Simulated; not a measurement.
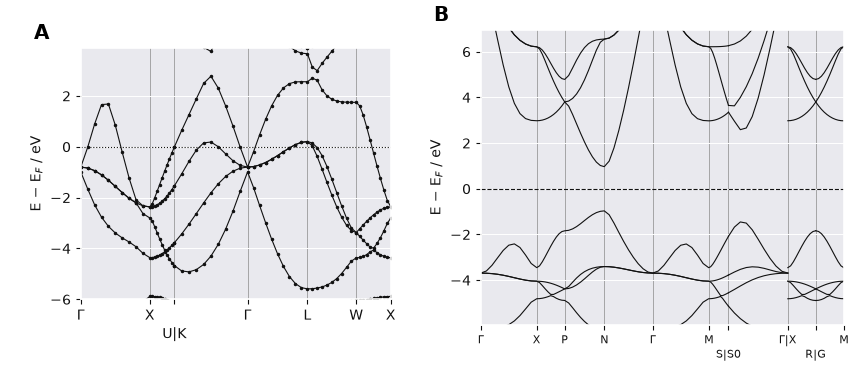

Two computed band structures (energies from the Fermi level, put mid-gap where there is a gap).

Q: Match each plot to its system.
1. TlF, space group I4/mmm, 2 atoms in the cell; PBE, the program
2. HgTe, space group Fm-3m (No. 225), 2 atoms in the cell, rocksalt type; PBE, the program

A: A is 2 (HgTe: metal, path Γ–X–U|K–Γ–L–W–X); B is 1 (TlF: gap 1.9 eV, path Γ–X–P–N–Γ–M–S|S0–Γ|X–R|G–M).

Of two timed runs behind this (PBE band structure; inputs of 2 atoms), the shorter took 1.8 s of wall time and the longer 2.5 s, on 2 threads of Arm Neoverse V1. The hosts were shared, so the times are rough. The program was a development build.
